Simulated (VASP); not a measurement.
# GaN: 7 runs along one coordinate

System: GaN (4 atoms in the cell).
Method: Kohn-Sham DFT of a periodic cell, PBEsol, VASP PAW PBE potentials, recommended, no spin polarisation (VASP 6.6.1).

The 7 runs differ only in the geometry, by an even scaling of the cell at fixed fractional positions. The structure derives from an entry of the Crystallography Open Database.

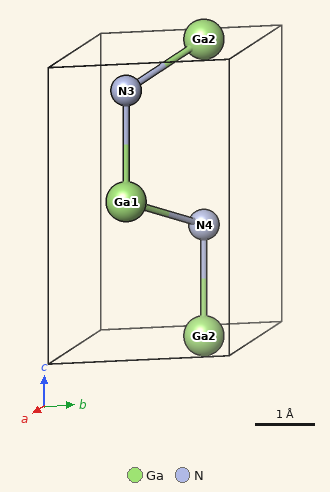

Figure 1. The structure of run 4 (ball-and-stick view of the cell of the calculation, seen slightly off an axis; atoms are numbered from 1 in the order of the input).

**INCAR of run 4**
```
SYSTEM = GaN
  ALGO = Normal
  EDIFF = 1E-7
  ENCUT = 520
  GGA = PS
  ISIF = 2
  ISMEAR = -1
  LASPH = .TRUE.
  LCHARG = .FALSE.
  LREAL = .FALSE.
  LWAVE = .FALSE.
  NBANDS = 26
  NELM = 80
  PREC = Accurate
  SIGMA = 0.05
```

**KPOINTS of run 4**
```
k-points
0
G
  10 10 5
  0 0 0
```

**POSCAR of run 4**
```
GaN
1.0
    3.1800000000      0.0000000000      0.0000000000
   -1.5900000000      2.7539607840      0.0000000000
    0.0000000000      0.0000000000      5.1660000000
Ga N
2 2
Direct
    0.6666666667      0.3333333333      0.5000000000
    0.3333333333      0.6666666667      0.0000000000
    0.6666666667      0.3333333333      0.8750000000
    0.3333333333      0.6666666667      0.3750000000
```

Command:
```bash
cat potpaw_PBE.64/Ga_d/POTCAR potpaw_PBE.64/N/POTCAR > POTCAR
mpirun -np 1 vasp_std > vasp.out
```

Run 3 differs from it as follows:
```diff
-    3.1800000000      0.0000000000      0.0000000000
-   -1.5900000000      2.7539607840      0.0000000000
-    0.0000000000      0.0000000000      5.1660000000
+    3.1586570750      0.0000000000      0.0000000000
+   -1.5793285375      2.7354772688      0.0000000000
+    0.0000000000      0.0000000000      5.1313278144
```

**Results, with one run withheld**

```csv
run,volume per atom (Å³),"free energy per atom, from the lowest run given (meV)",pressure (GPa),gap on the mesh (eV)
1,10.632,31.14,14.43,2.34
2,10.858,14.25,9.39,2.20
3,11.084,?,?,?
4,11.310,0.00,0.82,1.93
5,11.537,1.33,−2.82,1.79
6,11.763,7.53,−6.09,1.67
7,11.989,18.10,−9.02,1.54
```

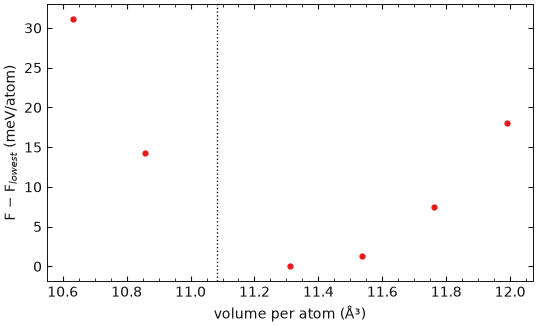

Figure 2. Free energy per atom of the runs given; the dotted line marks run 3.

Estimate the energy of run 3 from the others.

A cubic polynomial in V^(−2/3) (the Birch–Murnaghan form), fitted to the 6 runs given, misses them by under 0.01 meV per atom. With x = V^(−2/3) − 0.19822 Å⁻², it reads F = −0.10046 + 299.72 x + 3.8397e+05 x² + 4.2805e+05 x³ (meV per atom). At run 3 it gives 4.10 meV per atom, and the run itself gives 4.10. The slope of the fit gives a pressure −dF/dV of 4.97 GPa there, and the run prints 4.87 GPa. The two needn't agree exactly: the fit is approximate, and the printed stress carries an error of its own. The fit has its minimum at 11.365 Å³ per atom, where V d²F/dV² gives 188 GPa. Cell shape and fractional positions are held, so this is the stiffness under even scaling; the relaxed bulk modulus wasn't computed. The gap on the mesh goes, without turning, from 2.34 eV in run 1 to 1.54 eV in run 7; run 3 has 2.06 eV. These are gaps of this functional on this mesh, which can miss the band edges; they aren't the measured gap.

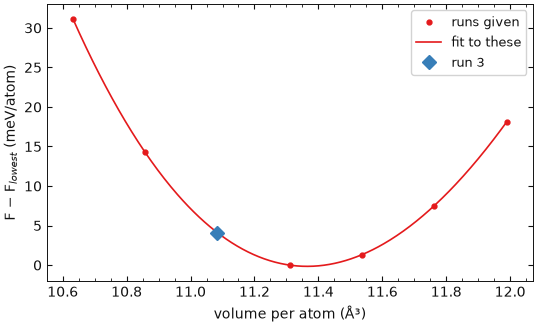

Figure 3. The fit and the withheld run.

**OSZICAR and lines of OUTCAR (run 3)**
```
N       E                     dE             d eps       ncg     rms          rms(c)
DAV:   1     0.269159130005E+03    0.26916E+03   -0.17651E+04  2442   0.259E+03
DAV:   2     0.442893289077E+01   -0.26473E+03   -0.25040E+03  2336   0.480E+02
DAV:   3    -0.288797028085E+02   -0.33309E+02   -0.32837E+02  2574   0.139E+02
DAV:   4    -0.299635730778E+02   -0.10839E+01   -0.10789E+01  2624   0.272E+01
DAV:   5    -0.299867491331E+02   -0.23176E-01   -0.23153E-01  2670   0.384E+00    0.104E+01
DAV:   6    -0.262408209907E+02    0.37459E+01   -0.87024E+00  3644   0.498E+01    0.309E+00
DAV:   7    -0.262937517049E+02   -0.52931E-01   -0.12862E+00  2342   0.810E+00    0.265E+00
DAV:   8    -0.262698083257E+02    0.23943E-01   -0.18174E-01  3640   0.521E+00    0.108E+00
DAV:   9    -0.262493744522E+02    0.20434E-01   -0.58874E-02  3530   0.403E+00    0.320E-01
DAV:  10    -0.262499445758E+02   -0.57012E-03   -0.47031E-03  2302   0.490E-01    0.103E-01
DAV:  11    -0.262498623644E+02    0.82211E-04   -0.56320E-04  3442   0.451E-01    0.542E-02
DAV:  12    -0.262498752637E+02   -0.12899E-04   -0.73452E-05  2292   0.583E-02    0.741E-02
DAV:  13    -0.262498601425E+02    0.15121E-04   -0.18291E-05  3484   0.515E-02    0.370E-02
DAV:  14    -0.262498573718E+02    0.27707E-05   -0.65859E-06  3422   0.234E-02    0.151E-02
DAV:  15    -0.262498569608E+02    0.41098E-06   -0.76186E-07  3180   0.758E-03    0.997E-03
DAV:  16    -0.262498565308E+02    0.43004E-06   -0.50569E-07  2602   0.109E-02    0.348E-03
DAV:  17    -0.262498564793E+02    0.51473E-07   -0.19309E-07  1752   0.290E-03
   1 F= -.26249856E+02 E0= -.26249856E+02  d E =-.373301E-10
[... from OUTCAR:]
  free energy    TOTEN  =       -26.24985648 eV
  energy without entropy =      -26.24985648  energy(sigma->0) =      -26.24985648
 E-fermi :   6.5294     XC(G=0): -12.0667     alpha+bet :-13.8130
  free  energy   TOTEN  =       -26.2498564793 eV
  energy  without entropy=      -26.2498564793  energy(sigma->0) =      -26.24985648
```

Wall times with 4 atoms in the input: PBEsol equation of state (6 runs), 30 to 47 s each; PBEsol single point, 36 s. They ran on one MPI rank of Intel Xeon Platinum 8488C (Sapphire Rapids). The times give a sense of scale, and aren't a controlled comparison. The hosts were shared with other jobs.
